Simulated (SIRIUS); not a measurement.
**Energy of LiCl along an even scaling of the cell**

System: LiCl (Fm-3m, 2 atoms in the cell).
Method: Kohn-Sham DFT of a periodic cell, PBEsol, dojo-sr-pbesol-0.4.1-standard, no spin polarisation (SIRIUS 7.12.0).

The 7 runs differ only in the geometry, by an even scaling of the cell at fixed fractional positions. The structure derives from an entry of the Crystallography Open Database.

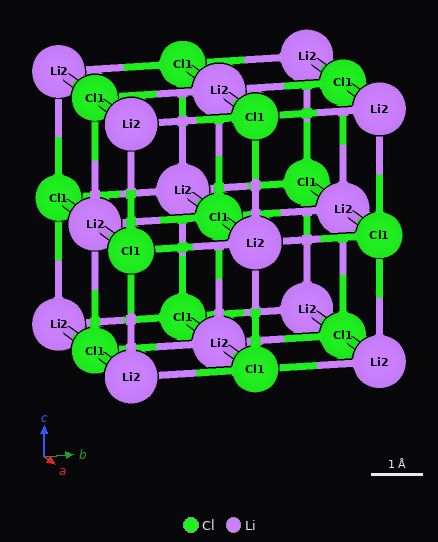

Figure 1. The structure of run 4 (ball-and-stick view of the cell 4 times as large as that of the calculation, set on its symmetry axes, seen slightly off an axis; atoms are numbered from 1 in the order of the input). An atom can appear more than once, as a periodic image.

## Input of run 4
```
{
  "control": {
    "processing_unit": "cpu",
    "verbosity": 2,
    "num_bands_to_print": 11,
    "print_forces": true,
    "print_stress": true
  },
  "parameters": {
    "electronic_structure_method": "pseudopotential",
    "xc_functionals": ["XC_GGA_X_PBE_SOL", "XC_GGA_C_PBE_SOL"],
    "gk_cutoff": 8.7,
    "pw_cutoff": 17.4,
    "ngridk": [9, 9, 9],
    "shiftk": [0, 0, 0],
    "smearing": "fermi_dirac",
    "smearing_width": 0.0018374661,
    "num_bands": 11,
    "num_mag_dims": 0,
    "num_dft_iter": 100,
    "energy_tol": 1e-08,
    "density_tol": 1e-06
  },
  "iterative_solver": {
    "type": "davidson",
    "min_tolerance": 1e-10
  },
  "mixer": {
    "type": "anderson",
    "beta": 0.7,
    "max_history": 8
  },
  "settings": {
    "tol_ne": 1e-10,
    "pseudo_grid_cutoff": 6.5
  },
  "unit_cell": {
    "lattice_vectors": [
      [0.0, 0.707106781187, 0.707106781187],
      [0.707106781187, 0.0, 0.707106781187],
      [0.707106781187, 0.707106781187, 0.0]
    ],
    "lattice_vectors_scale": 6.8542870774,
    "atom_coordinate_units": "lattice",
    "atom_types": ["Cl", "Li"],
    "atom_files": {
      "Cl": "Cl.json",
      "Li": "Li.json"
    },
    "atoms": {
      "Cl": [
        [0.5, 0.5, 0.5]
      ],
      "Li": [
        [0.0, 0.0, 0.0]
      ]
    }
  }
}
```

Command:
```bash
upf_to_json Cl.upf
upf_to_json Li.upf
OMP_NUM_THREADS=1 sirius.scf --input=sirius.json --output=out.json --task=0
```

Lattice vectors (Å) and fractional positions of run 4:
```
   0.000000    2.564770    2.564770
   2.564770    0.000000    2.564770
   2.564770    2.564770    0.000000
Cl  0.500000  0.500000  0.500000
Li  0.000000  0.000000  0.000000
```

Run 5 has the same physical settings and fractional positions; its lattice vectors (Å) are:
```
   0.000000    2.581756    2.581756
   2.581756    0.000000    2.581756
   2.581756    2.581756    0.000000
```

## Results, with one run withheld

```csv
run,volume per atom (Å³),"free energy per atom, from the lowest run given (meV)",pressure (GPa),gap on the mesh (eV)
1,15.859,0.94,0.84,6.49
2,16.196,0.00,0.06,6.36
3,16.534,0.62,−0.64,6.24
4,16.871,2.63,−1.27,6.13
5,17.209,?,?,?
6,17.546,10.24,−2.32,5.91
7,17.883,15.61,−2.77,5.82
```

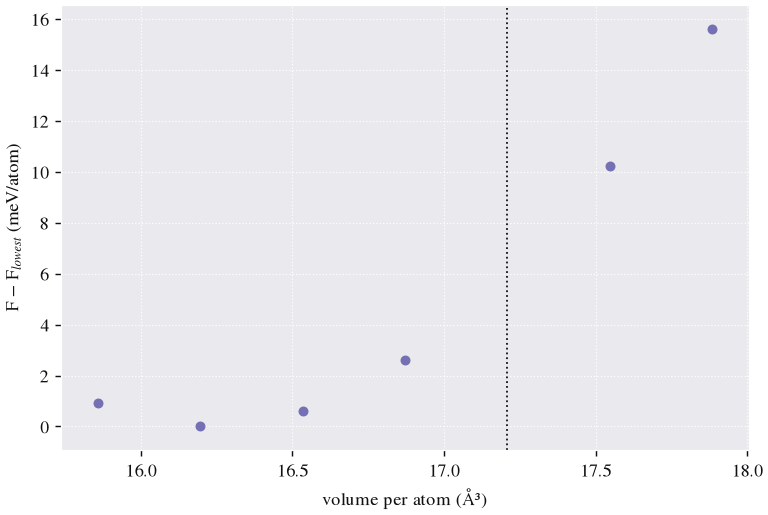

Figure 2. Free energy per atom of the runs given; the dotted line marks run 5.

What should run 5 give?

A cubic polynomial in V^(−2/3) (the Birch–Murnaghan form), fitted to the 6 runs given, misses them by at most 0.01 meV per atom. With x = V^(−2/3) − 0.15251 Å⁻², it reads F = 2.0246 − 1149.3 x + 1.6243e+05 x² + 1.5012e+05 x³ (meV per atom). At run 5 it gives 5.88 meV per atom, and the run itself gives 5.88. The slope of the fit gives a pressure −dF/dV of −1.82 GPa there, and the run prints −1.82 GPa. The fit has its minimum at 16.225 Å³ per atom, where V d²F/dV² gives 35 GPa: the bulk modulus at this level, since symmetry fixes the shape and the positions. The gap on the mesh goes, without turning, from 6.49 eV in run 1 to 5.82 eV in run 7; run 5 has 6.02 eV. These are gaps of this functional on this mesh, which can miss the band edges; they aren't the measured gap.

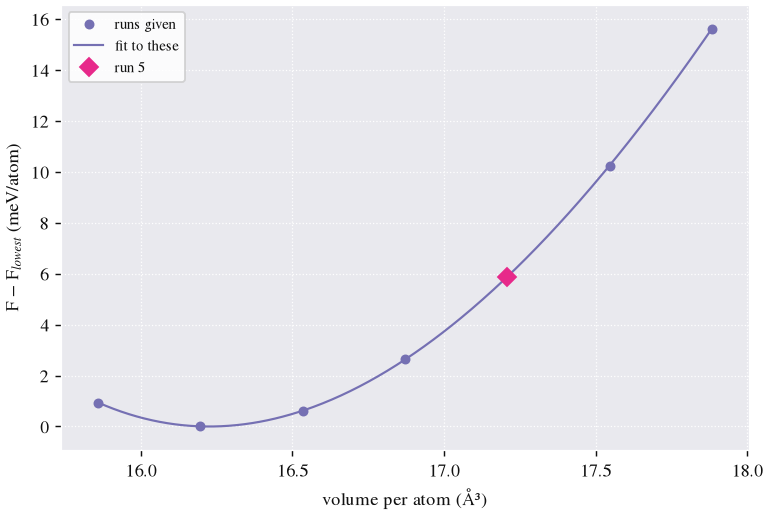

Figure 3. The fit and the withheld run.

## Some lines of the output (run 5)
```
[...]
[find] Total energy                   :     -23.64756282 (Ha),     -47.29512564 (Ry)
[find] Free energy (E-TS)             :     -23.64756282 (Ha),     -47.29512564 (Ry)
[find] band gap (eV)                  :       6.01822349
[find] Efermi                         :       0.16155401
[find] Total energy                   :     -23.64756283 (Ha),     -47.29512565 (Ry)
[find] Free energy (E-TS)             :     -23.64756283 (Ha),     -47.29512565 (Ry)
[find] band gap (eV)                  :       6.01831234
[find] Efermi                         :       0.16155337
[find] Total energy                   :     -23.64756283 (Ha),     -47.29512566 (Ry)
[find] Free energy (E-TS)             :     -23.64756283 (Ha),     -47.29512566 (Ry)
[find] band gap (eV)                  :       6.01833488
[find] Efermi                         :       0.16155333
[find] band gap (eV)                  :       6.01833900
[find] Efermi                         :       0.14053333
```

Timing: 7 timed runs behind this (PBEsol single point; inputs of 2 atoms) needed 10 to 15 s of wall time each (median 10 s), on one thread of Intel Xeon 6975P-C (Granite Rapids). The hosts were shared, so the times are rough.
